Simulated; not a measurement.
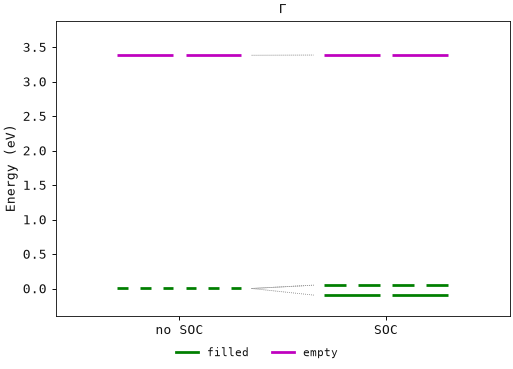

Levels at Γ, each bar one state with spin counted. Zero is the valence top without spin-orbit coupling, and the two sets are aligned on the mean of the six top valence states at Γ.

System: rocksalt BaS, space group Fm-3m, 2 atoms in the primitive cell; cubic a = 6.388 Å. Run without spin-orbit coupling: LDA, all-electron LAPW, 5×5×5 k mesh, Fermi-Dirac smearing of 0.05 eV. Run with it: LDA, all-electron LAPW, relativistic spinors, 5×5×5 k mesh, Fermi-Dirac smearing of 0.05 eV. Neither carries moments.

How does spin-orbit coupling split the valence top at Γ?

Answer. The threefold valence top at Γ (six states with spin) splits into a fourfold level on top and a twofold one 0.14 eV below it, the split-off level.

What happens to the direct gaps?

Answer. The vertical gap goes from 3.38 to 3.34 eV at Γ. A third of the splitting is 0.05 eV, which accounts for the change at Γ: the fourfold level rises by about that much.

LDA, GGA and most meta-GGA functionals understate gaps.

Wall-clock times: LDA phonon run, 12 s on one thread of Arm Neoverse V2; LDA band structure with spin-orbit coupling (2 atoms), 71 s on one thread of Arm Neoverse N1. The times give a sense of scale, and aren't a controlled comparison. The hosts were shared, so the times are rough. The program was a development build.
